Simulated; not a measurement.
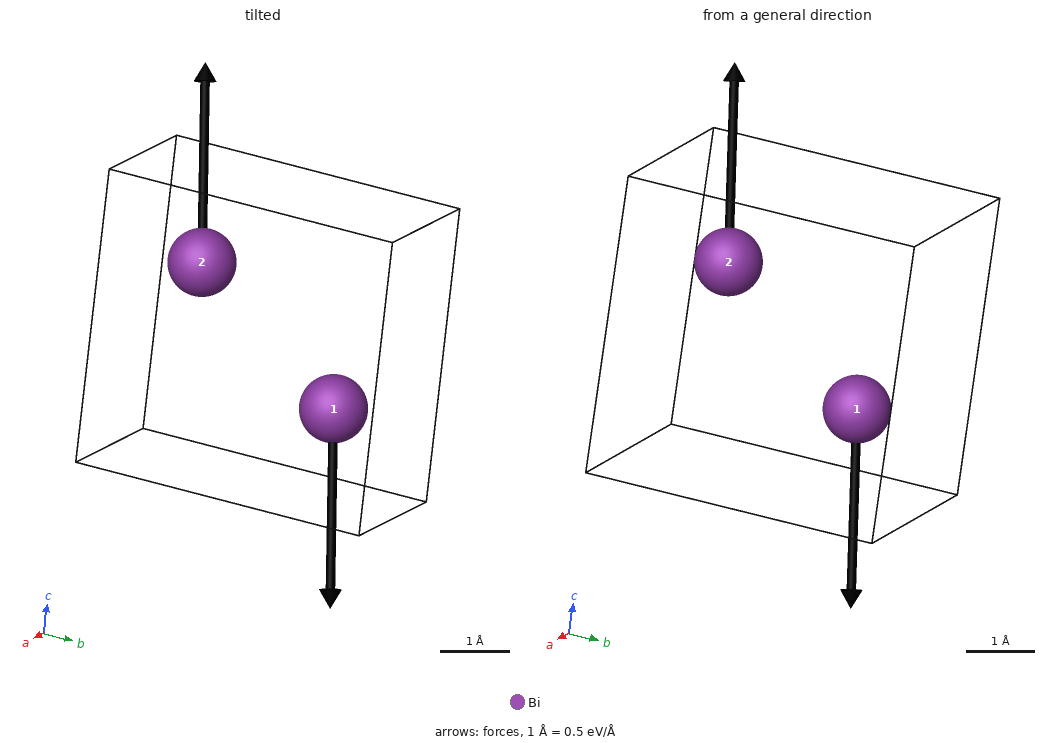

Shown here is a spheres-only view of the crystal, taken slightly off an axis and from a general direction. The cell (the run's own, in a reduced setting) is outlined; an atom on or near a face, edge or corner is repeated at each equivalent position. The arrows are the computed forces on the atoms.

System: Bi. All computed values are from DFT PBEsol, scalar-relativistic, plane waves, PAW. Settings: E_cut = 420 eV, k-points about 0.17 Å⁻¹ apart, Gaussian smearing of 0.1 eV, no spin polarisation.

Do the forces show a relaxed structure?

Answer. No. The atoms still feel forces of up to about 1.2 eV/Å, far above a usual threshold of 0.01 to 0.03 eV/Å.

Where does the largest force act?

Answer. Bi1 and Bi2, about 1.2 eV/Å.

The initial geometry was a measured structure from the Crystallography Open Database. The cell was then strained or its atoms displaced on purpose. An electronic-structure calculation with the program was run on it.

Run time: the PBEsol single point behind this (2 atoms in its input) needed 96 s of wall time on one thread (processor not recorded). Command: `dft run input.yaml --threads 1 --pin off --max-ram 1331MiB --backend cpu --events-out ev --progress --plain --runs-dir out`. The program was a development build.
